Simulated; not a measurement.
Ba$_{7}$Cl$_{8}$F$_{8}$: several calculations on one system

### Relaxation

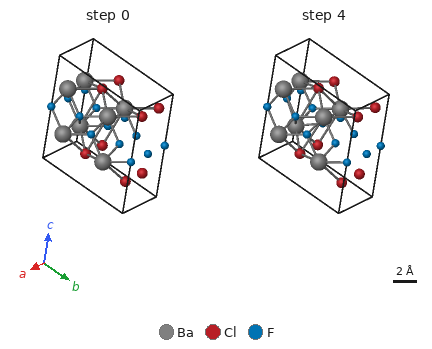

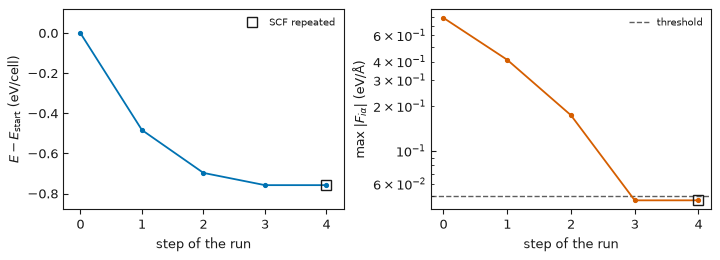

First and last geometry of a relaxation of a defect cell of composition Ba₇Cl₈F₈ (cell charge −2), with the history of the run. The picture is a ball-and-stick view of the cell of the calculation (origin shifted), seen slightly off an axis.

Computed with an electronic-structure code, DFT PBE, scalar-relativistic, plane waves, PAW; settings changed.

Input
```yaml
crystal:
  lattice:
    - [0.0, 8.8631323141, 0.0]
    - [-8.8631323141, 0.0, 0.0]
    - [4.431566157, -4.431566157, 7.3255831242]
  atoms:
    - { symbol: Ba, position: [0.1021012881, 0.3521012881, 0.2042025761] }
    - { symbol: Ba, position: [0.6021012881, 0.8521012881, 0.2042025761] }
    - { symbol: Ba, position: [0.1021012881, 0.8521012881, 0.2042025761] }
    - { symbol: Ba, position: [0.6478987119, 0.8978987119, 0.7957974239] }
    - { symbol: Ba, position: [0.1478987119, 0.8978987119, 0.7957974239] }
    - { symbol: Ba, position: [0.6021012881, 0.3521012881, 1.2042025761] }
    - { symbol: Ba, position: [0.1478987119, 0.3978987119, 0.7957974239] }
    - { symbol: Cl, position: [0.8234158125, 0.5734158125, 0.646831625] }
    - { symbol: Cl, position: [0.3234158125, 0.5734158125, 0.646831625] }
    - { symbol: Cl, position: [0.8234158125, 0.0734158125, 0.646831625] }
    - { symbol: Cl, position: [0.3234158125, 0.0734158125, 0.646831625] }
    - { symbol: Cl, position: [0.4265841875, 0.1765841875, 0.353168375] }
    - { symbol: Cl, position: [0.9265841875, 0.1765841875, 0.353168375] }
    - { symbol: Cl, position: [0.4265841875, 0.6765841875, 0.353168375] }
    - { symbol: Cl, position: [0.9265841875, 0.6765841875, 0.353168375] }
    - { symbol: F, position: [0.5, 0.0, 0.0] }
    - { symbol: F, position: [0.0, 0.0, 0.0] }
    - { symbol: F, position: [0.5, 0.5, 0.0] }
    - { symbol: F, position: [0.0, 0.5, 0.0] }
    - { symbol: F, position: [0.75, 0.75, 0.0] }
    - { symbol: F, position: [0.25, 0.75, 0.0] }
    - { symbol: F, position: [0.75, 0.25, 0.0] }
    - { symbol: F, position: [0.25, 0.25, 0.0] }
total_charge: -2
basis:
  ecutwfc: 420
  xc_grid: 2
kpoints:
  mp_grid: { grid: [4, 4, 4] }
hamiltonian:
  xc: pbe
scf:
  occupations: { method: tetrahedron }
output:
  forces: true
  eigenvalues: true
  stress: true
relax:
  adjacent_minimum: "off"
  f_tol: 0.05
  max_steps: 50
  max_displacement: 0.1
```

Launched with:
```bash
dft run input.yaml --threads 4 --pin off --max-ram 9216MiB --backend cpu --events-out ev --progress --plain --runs-dir out
```

Question: Did the run converge, and what did it change?

Answer: It converged. The largest moves, 0.28 Å, are those of F18, F19, F20 and F22. F22 goes along [1 −2 2]. By element the largest moves are F 0.28 Å, Cl 0.16 Å, Ba 0.06 Å. The lattice vectors keep their values. Some distances before and after: Ba5–Cl10 3.318 → 3.173 Å, Ba1–F19 2.673 → 2.563 Å, Ba5–Cl12 4.083 → 3.991 Å, Ba4–F20 2.673 → 2.587 Å. Bond angles that change, for instance: Ba1–F19–Ba3 112.0° → 118.0°, Ba1–F19–Ba7 108.2° → 113.6°, Ba1–Cl13–Ba2 141.6° → 137.8°. The energy falls by 0.758 eV per cell of the calculation in 3 accepted moves (4 points after the start). Largest force component: 0.79 eV/Å at the start, 0.046 eV/Å at the end. 1 step only repeated the SCF at the same geometry.

Limits of the set-up: the cell is charged, on a uniform background, and energies carry no finite-size correction.

### Relaxation

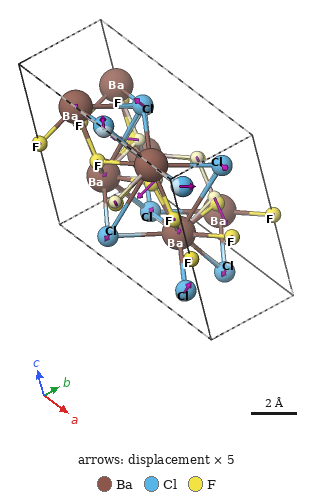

A relaxation of a defect cell of composition Ba₇Cl₈F₈ (cell charge −2). The starting structure is drawn faded, the final one solid; purple arrows show the displacements, 5 times their true length.

The picture is a ball-and-stick view of the cell of the calculation (origin shifted), seen slightly off an axis.

Case: Ba vacancy, atoms relaxed.

Level of theory: DFT PBE, scalar-relativistic, plane waves, PAW.

The input:
```yaml
crystal:
  lattice:
    - [0.0, 8.8631323141, 0.0]
    - [-8.8631323141, 0.0, 0.0]
    - [4.431566157, -4.431566157, 7.3255831242]
  atoms:
    - { symbol: Ba, position: [0.1021012881, 0.3521012881, 0.2042025761] }
    - { symbol: Ba, position: [0.6021012881, 0.8521012881, 0.2042025761] }
    - { symbol: Ba, position: [0.1021012881, 0.8521012881, 0.2042025761] }
    - { symbol: Ba, position: [0.6478987119, 0.8978987119, 0.7957974239] }
    - { symbol: Ba, position: [0.1478987119, 0.8978987119, 0.7957974239] }
    - { symbol: Ba, position: [0.6478987119, 0.3978987119, 0.7957974239] }
    - { symbol: Ba, position: [0.1478987119, 0.3978987119, 0.7957974239] }
    - { symbol: Cl, position: [0.8234158125, 0.5734158125, 0.646831625] }
    - { symbol: Cl, position: [0.3234158125, 0.5734158125, 0.646831625] }
    - { symbol: Cl, position: [0.8234158125, 0.0734158125, 0.646831625] }
    - { symbol: Cl, position: [0.3234158125, 0.0734158125, 0.646831625] }
    - { symbol: Cl, position: [0.4265841875, 0.1765841875, 0.353168375] }
    - { symbol: Cl, position: [0.9265841875, 0.1765841875, 0.353168375] }
    - { symbol: Cl, position: [0.4265841875, 0.6765841875, 0.353168375] }
    - { symbol: Cl, position: [0.9265841875, 0.6765841875, 0.353168375] }
    - { symbol: F, position: [0.5, 0.0, 0.0] }
    - { symbol: F, position: [0.0, 0.0, 0.0] }
    - { symbol: F, position: [0.5, 0.5, 0.0] }
    - { symbol: F, position: [0.0, 0.5, 0.0] }
    - { symbol: F, position: [0.75, 0.75, 0.0] }
    - { symbol: F, position: [0.25, 0.75, 0.0] }
    - { symbol: F, position: [0.75, 0.25, 0.0] }
    - { symbol: F, position: [0.25, 0.25, 0.0] }
total_charge: -2
basis:
  ecutwfc: 420
kpoints:
  mp_grid: { grid: [4, 4, 4] }
hamiltonian:
  xc: pbe
scf:
  occupations: { method: gaussian, width: 0.05 }
output:
  forces: true
  stress: true
  eigenvalues: true
  write_density: true
  write_potential: true
  elf: true
  volumetric_format: npy
relax:
  adjacent_minimum: "off"
  f_tol: 0.02
  max_steps: 50
```

Launched with:
```bash
dft run input.yaml --threads 4 --pin off --max-ram 9216MiB --backend cpu --events-out ev --progress --plain --runs-dir out
```

Atoms of which element are displaced furthest, and by how much?

Fluorine: up to 0.29 Å, against 0.16 Å for chlorine.

What did the optimiser do to the structure, and how much energy did it gain?

The largest moves, 0.29 Å, are those of F16, F18, F22 and F23. F23 goes roughly along [−3 −1 −2]. By element the largest moves are F 0.29 Å, Cl 0.16 Å, Ba 0.06 Å. The cell doesn't change. Among the contacts that change: Ba3–Cl12 3.318 → 3.179 Å, Ba4–F16 2.673 → 2.565 Å, Ba1–F22 2.673 → 2.578 Å, Ba1–Cl10 4.083 → 4.177 Å. Among the angles between lasting bonds that change: Ba5–F23–Ba7 112.0° → 118.2°, Ba1–F23–Ba5 108.2° → 113.7°, Ba4–Cl10–Ba7 141.6° → 137.3°. After 4 geometry steps the energy has fallen by 0.760 eV per cell of the calculation. Largest force component: 0.79 eV/Å at the start, 0.015 eV/Å at the end.

Limits of the set-up: the cell is charged, on a uniform background, and energies carry no finite-size correction.

### Vacancy jump

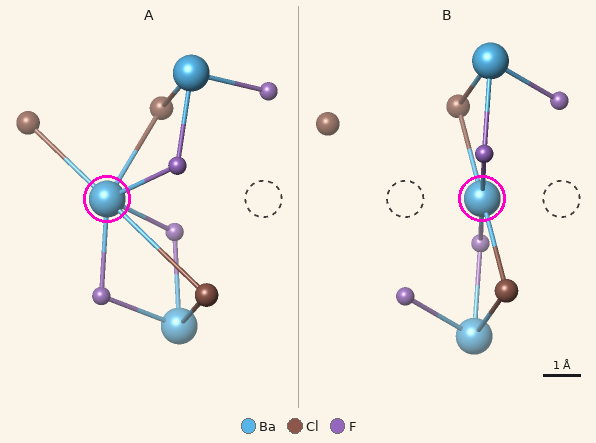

A vacancy jump of barium in BaClF (P4/nmm phase), in a cell of charge −2 (on a uniform background) with 23 atoms, whose images lie 8.9 Å apart. One frame is the relaxed vacancy; in the other the neighbouring Ba atom (ringed) was set half-way along its jump of 4.33 Å and all atoms were relaxed in the symmetry of that start. Dashed circles mark empty sites. Style: ball-and-stick. Shown: the slice 3.8 Å thick through the jump, out to 5.0 Å from its middle, across the jump.

Computed with an electronic-structure code, DFT PBE, scalar-relativistic, plane waves, PAW. (plane-wave cutoff 420 eV; k-point mesh 4 × 4 × 4; occupations gaussian; smearing width 0.05 eV; no spin polarisation; atoms relaxed in a fixed cell; force threshold 0.02 eV/Å).

Q: Which frame is the half-way one, and how far apart are the two in energy?

A: Frame B is the half-way start after relaxation. It lies 1.82 eV above the relaxed vacancy. The atom stays half-way, on the straight line. The symmetry of the start was kept and can hold it there, so for a path with one hump at the middle this is the barrier or an upper bound to it. There it has 2 F as nearest neighbours, the closest at 2.35 Å. The gap on the mesh is 5.56 eV with the relaxed vacancy and 5.39 eV half-way.

Limits of the set-up: the cell is charged, on a uniform background, and energies carry no finite-size correction.

Timing: 3 of the runs behind this (inputs of 23 atoms) needed 87 s to 5.7 min of wall time each, on 4 threads (processor not recorded). The program was a development build.
